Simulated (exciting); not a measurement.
## Energy of Cd along an even scaling of the cell

System: Cd (R-3m, 1 atom in the cell).
Method: Kohn-Sham DFT of a periodic cell, PBE, all-electron LAPW+lo, shipped species files, no spin polarisation (exciting sodium).

The 7 runs differ only in the geometry, by an even scaling of the cell at fixed fractional positions. The structure derives from a Materials Project entry.

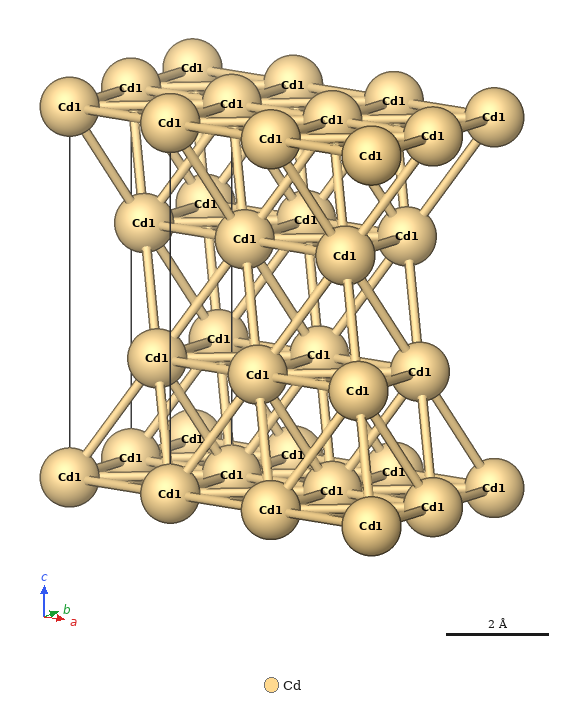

Figure 1. The structure of run 4 (ball-and-stick view of the cell 3 times as large as that of the calculation, set on its symmetry axes, repeated 3 × 2 × 1, seen slightly off an axis; atoms are numbered from 1 in the order of the input).

### Input of run 4
```
<input>
  <title>Cd</title>
  <structure speciespath="./" tshift="false">
    <crystal scale="1">
      <basevect>3.038734696749 1.754414295196 4.628482405394</basevect>
      <basevect>-3.038734696749 1.754414295196 4.628482405394</basevect>
      <basevect>0.000000000000 -3.508828590391 4.628482405394</basevect>
    </crystal>
    <species speciesfile="Cd.xml" rmt="2.3">
      <atom coord="0.000000000000 0.000000000000 0.000000000000"/>
    </species>
  </structure>
  <groundstate do="fromscratch" ngridk="10 10 10" rgkmax="9" gmaxvr="14" lmaxapw="10" lmaxmat="10" lmaxvr="8" xctype="GGA_PBE" stype="Fermi Dirac" swidth="0.00183747" nempty="8" ValenceRelativity="iora*" epsengy="1e-05" epspot="1e-05" maxscl="60" tforce="true" outputlevel="normal"/>
  <properties>
    <chargedensityplot>
      <plot3d>
        <box grid="16 16 16">
          <origin coord="0 0 0"/>
          <point coord="1 0 0"/>
          <point coord="0 1 0"/>
          <point coord="0 0 1"/>
        </box>
      </plot3d>
    </chargedensityplot>
    <elfplot>
      <plot3d>
        <box grid="16 16 16">
          <origin coord="0 0 0"/>
          <point coord="1 0 0"/>
          <point coord="0 1 0"/>
          <point coord="0 0 1"/>
        </box>
      </plot3d>
    </elfplot>
    <exccplot>
      <plot3d>
        <box grid="16 16 16">
          <origin coord="0 0 0"/>
          <point coord="1 0 0"/>
          <point coord="0 1 0"/>
          <point coord="0 0 1"/>
        </box>
      </plot3d>
    </exccplot>
  </properties>
</input>
```

Command:
```bash
OMP_NUM_THREADS=1 exciting_smp
```

Run 6 has the same physical settings and fractional positions; its lattice vectors (Å) are:
```
   1.629190    0.940613    2.481519
  -1.629190    0.940613    2.481519
   0.000000   -1.881226    2.481519
```

### Results, with one run withheld

| run | volume per atom (Å³) | free energy per atom, from the lowest run given (meV) |
| --- | --- | --- |
| 1 | 20.623 | 37.37 |
| 2 | 21.062 | 22.96 |
| 3 | 21.500 | 12.68 |
| 4 | 21.939 | 5.30 |
| 5 | 22.378 | 0.96 |
| 6 | 22.817 | ? |
| 7 | 23.255 | 0.00 |

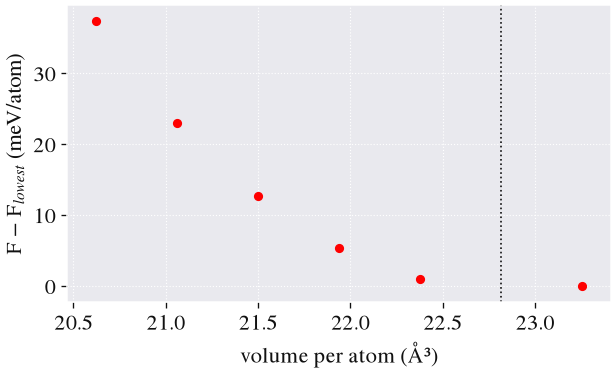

Figure 2. Free energy per atom of the runs given; the dotted line marks run 6.

Estimate the energy of run 6 from the others.

A cubic polynomial in V^(−2/3) (the Birch–Murnaghan form), fitted to the 6 runs given, misses them by at most 0.12 meV per atom. With x = V^(−2/3) − 0.12828 Å⁻², it reads F = 7.8058 + 4008.1 x + 4.7838e+05 x² + 1.714e+06 x³ (meV per atom). At run 6 it gives −0.67 meV per atom, and the run itself gives −0.47. The fit has its minimum at 22.904 Å³ per atom, where V d²F/dV² gives 43.6 GPa. Cell shape and fractional positions are held, so this is the stiffness under even scaling; the relaxed bulk modulus wasn't computed.

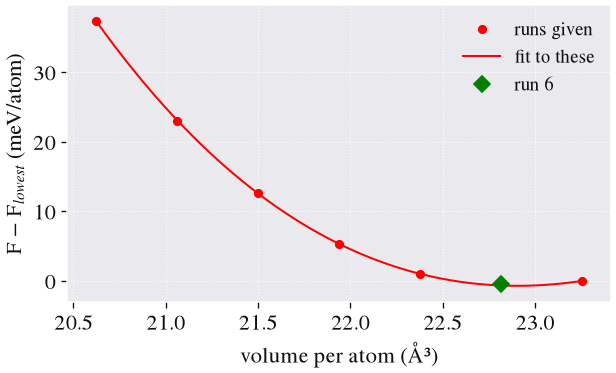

Figure 3. The fit and the withheld run.

### Some lines of the output (run 6)
```
[...]
 Fermi energy                               :         0.24306210
 DOS at Fermi energy (states/Ha/cell)       :         5.82045567
 Absolute change in total energy   (target) :  0.913637E-04  ( 0.100000E-04)
 Total energy                               :     -5596.02251018
 Fermi energy                               :         0.24306209
 DOS at Fermi energy (states/Ha/cell)       :         5.82045374
 Absolute change in total energy   (target) :  0.111887E-04  ( 0.100000E-04)
 Total energy                               :     -5596.02250946
 DOS at Fermi energy (states/Ha/cell)       :         5.82045347
 Absolute change in total energy   (target) :  0.728483E-06  ( 0.100000E-04)
 Total energy                               :     -5596.02250949
 DOS at Fermi energy (states/Ha/cell)       :         5.82045338
 Absolute change in total energy   (target) :  0.351338E-07  ( 0.100000E-04)
 Total energy                               :     -5596.02250952
```

Wall times: PBE equation of state (6 runs), 35 to 51 s each; PBE single point, 69 s. They ran on one thread of Arm Neoverse V1. The times give a sense of scale, and aren't a controlled comparison. The hosts were shared with other jobs.
